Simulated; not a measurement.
Ti$_{2}$HC: several calculations on one system

### A change

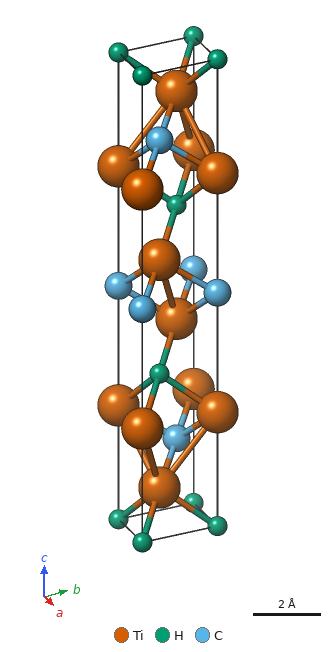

Reference structure: a symmetric starting cell of Ti2HC. The picture is a ball-and-stick view of the conventional cell (3 times the calculation's cell), seen slightly off an axis. Lengths and directions refer to the drawn axes.

Computed with an electronic-structure code, DFT PBEsol, scalar-relativistic, plane waves, PAW. (plane-wave cutoff 420 eV; k-point mesh 15 × 15 × 15; occupations gaussian; smearing width 0.1 eV; no spin polarisation)

Now this is done to it. The cell is strained by −1.5 % along c and none across it (volume −1.6 %) and the Ti atoms are displaced by 0.21 Å relative to the cell: Ti1 0.21 Å along +c. No relaxation follows. The starting cell wasn't computed here and needn't be at equilibrium, so the pressure needn't be due to the change alone.

Input file:
```yaml
crystal:
  lattice:
    - [1.5479855736, 0.8937298877, 4.7220460771]
    - [-1.5479855736, 0.8937298877, 4.7220460771]
    - [0.0, -1.7874597753, 4.7220460771]
  atoms:
    - { symbol: Ti, position: [0.7708011706, 0.7708011706, 0.7708011706] }
    - { symbol: Ti, position: [0.2291988294, 0.2291988294, 0.2291988294] }
    - { symbol: H, position: [0.0, 0.0, 0.0] }
    - { symbol: C, position: [0.5, 0.5, 0.5] }
basis:
  ecutwfc: 420
kpoints:
  mp_grid: { grid: [15, 15, 15] }
hamiltonian:
  xc: pbesol
scf:
  occupations: { method: gaussian, width: 0.1 }
output:
  forces: true
  stress: true
  eigenvalues: true
```

**What does the calculation give for the changed structure?**

Among the bonded contacts that change: Ti–Ti 2.853 → 2.517 Å, H–Ti 2.202 → 2.318 Å, C–Ti 2.105 → 1.995 Å. The space group stays R-3m (No. 166). The pressure is 25.5 GPa (not all of it need come from the change, since the unchanged cell can be under pressure at this level too). The principal stresses (compression positive) are 30.1 GPa along c and 23.2 GPa across it. The largest forces, 6.2 eV/Å, act on Ti1 and Ti2; on Ti1 it points along −c. The forces point straight back along the displacements (cosine −1.00).

Drawn alike, the variant:

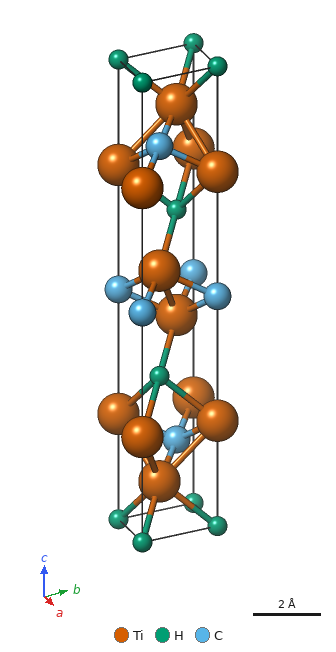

### A change

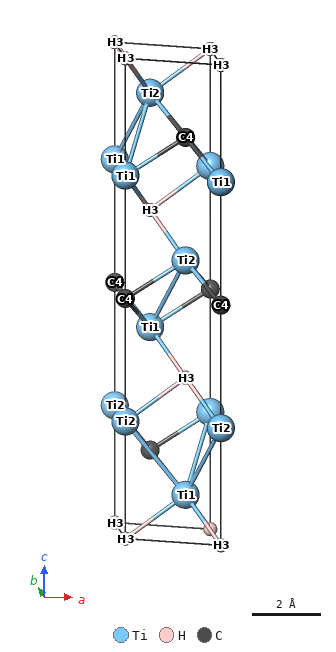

The starting point is a symmetric starting cell of Ti₂HC. The picture is a ball-and-stick view of the conventional cell (3 times the calculation's cell), seen from a free direction. Lengths and directions refer to the drawn axes.

Method: DFT PBEsol, scalar-relativistic, plane waves, PAW. Settings: plane-wave cutoff 420 eV; k-point mesh 15 × 15 × 15; occupations gaussian; smearing width 0.1 eV; no spin polarisation.

Now this is done to it. The cell is strained by +1.9 % along c and +0.4 % across it (volume +2.6 %) and the Ti atoms are displaced by 0.14 Å relative to the cell: Ti1 0.14 Å along +c. No relaxation follows. The starting cell wasn't computed here and needn't be at equilibrium, so the pressure needn't be due to the change alone.

Input
```yaml
crystal:
  lattice:
    - [1.5539774163, 0.8971892796, 4.8844486732]
    - [-1.5539774163, 0.8971892796, 4.8844486732]
    - [0.0, -1.7943785592, 4.8844486732]
  atoms:
    - { symbol: Ti, position: [0.7658854637, 0.7658854637, 0.7658854637] }
    - { symbol: Ti, position: [0.2341145363, 0.2341145363, 0.2341145363] }
    - { symbol: H, position: [0.0, 0.0, 0.0] }
    - { symbol: C, position: [0.5, 0.5, 0.5] }
basis:
  ecutwfc: 420
kpoints:
  mp_grid: { grid: [15, 15, 15] }
hamiltonian:
  xc: pbesol
scf:
  occupations: { method: gaussian, width: 0.1 }
output:
  forces: true
  stress: true
  eigenvalues: true
  populations: true
```

What is the effect?

Answer. Some distances before and after: Ti–Ti 2.853 → 2.670 Å, H–Ti 2.202 → 2.309 Å, C–Ti 2.105 → 2.049 Å. The space group stays R-3m (No. 166). The pressure is 5.0 GPa (not all of it need come from the change, since the unchanged cell can be under pressure at this level too). The principal stresses (compression positive) are 6.9 GPa along c and 4.1 GPa across it. The largest forces, 3 eV/Å, act on Ti1 and Ti2; on Ti1 it points along −c. The forces point straight back along the displacements (cosine −1.00).

Drawn alike, the variant:

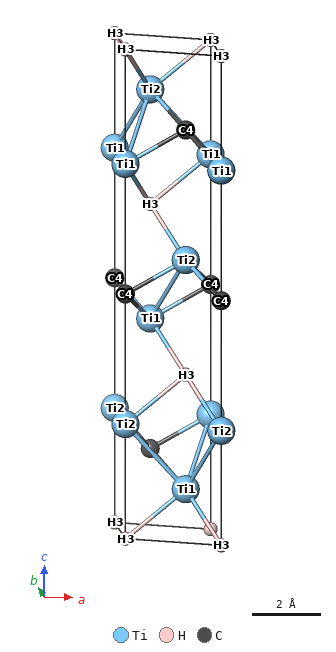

### Distortion

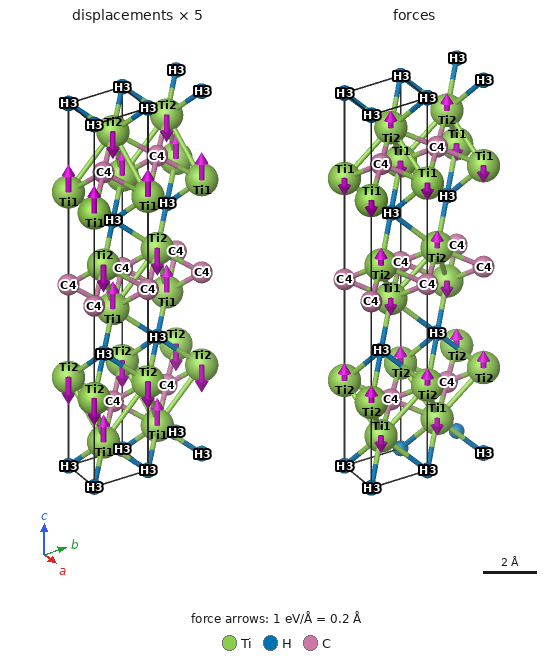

Left: a symmetric starting cell of Ti₂HC, with purple arrows for the displacements applied to it (without the part that the change of the cell carries along). Right: the displaced structure with the computed forces. Besides, the cell is strained by +2.9 % along c and +4.4 % across it (volume +12.0 %). Style: ball-and-stick. Shown: the conventional cell (3 times the calculation's cell), repeated 1 × 2 × 1 with one cell outlined, slightly off an axis. Lengths and directions refer to the drawn axes.

Computed with DFT PBEsol, scalar-relativistic, plane waves, PAW. Set-up: plane-wave cutoff 420 eV; k-point mesh 15 × 15 × 15; occupations gaussian; smearing width 0.1 eV; no spin polarisation.

> How do the forces relate to the distortion?

The Ti atoms are displaced by 0.22 Å relative to the cell: Ti2 0.22 Å along −c. No relaxation follows. The starting cell wasn't computed here and needn't be at equilibrium, so the pressure needn't be due to the change alone. Some distances before and after: Ti–Ti 2.853 → 2.628 Å, H–Ti 2.202 → 2.420 Å, C–Ti 2.105 → 2.083 Å. The space group stays R-3m (No. 166). The pressure is −3.1 GPa (not all of it need come from the change, since the unchanged cell can be under pressure at this level too). The principal stresses (compression positive) are 4.5 GPa along c and −6.9 GPa across it. The largest forces, 3.4 eV/Å, act on Ti1 and Ti2; on Ti2 it points along +c. The forces point straight back along the displacements (cosine −1.00).

### Distortion

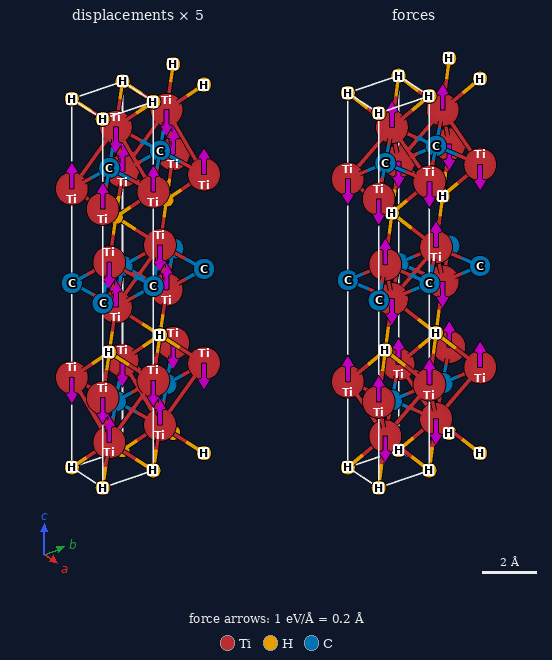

Left: a symmetric starting cell of Ti2HC, with purple arrows for the displacements applied to it (without the part that the change of the cell carries along). Right: the displaced structure with the computed forces. Besides, the cell is strained by +1.6 % along c and +0.1 % across it (volume +1.8 %). A ball-and-stick model of the conventional cell (3 times the calculation's cell), repeated 1 × 2 × 1 with one cell outlined, seen slightly off an axis. Lengths and directions refer to the drawn axes.

Method: DFT PBEsol, scalar-relativistic, plane waves, PAW. Settings: plane-wave cutoff 420 eV; k-point mesh 15 × 15 × 15; occupations gaussian; smearing width 0.1 eV; no spin polarisation.

Q: Describe the distortion and the response.

A: The Ti atoms are displaced by 0.22 Å relative to the cell. No relaxation follows. The starting cell wasn't computed here and needn't be at equilibrium, so the pressure needn't be due to the change alone. The pressure is 17.8 GPa (not all of it need come from the change, since the unchanged cell can be under pressure at this level too). The principal stresses (compression positive) are 20.3 GPa along c and 16.6 GPa across it. The largest forces, 5.3 eV/Å, act on 2 Ti atoms of the calculation's cell. The forces point straight back along the displacements (cosine −1.00). Among the bonded contacts that change: Ti–Ti 2.853 → 2.558 Å, H–Ti 2.202 → 2.349 Å, C–Ti 2.105 → 2.009 Å. The space group stays R-3m (No. 166).

Cost: 4 timed runs behind this (PBEsol single point; inputs of 4 atoms) took 12 to 17 s of wall time each, on one thread (processor not recorded). The program was a development build.
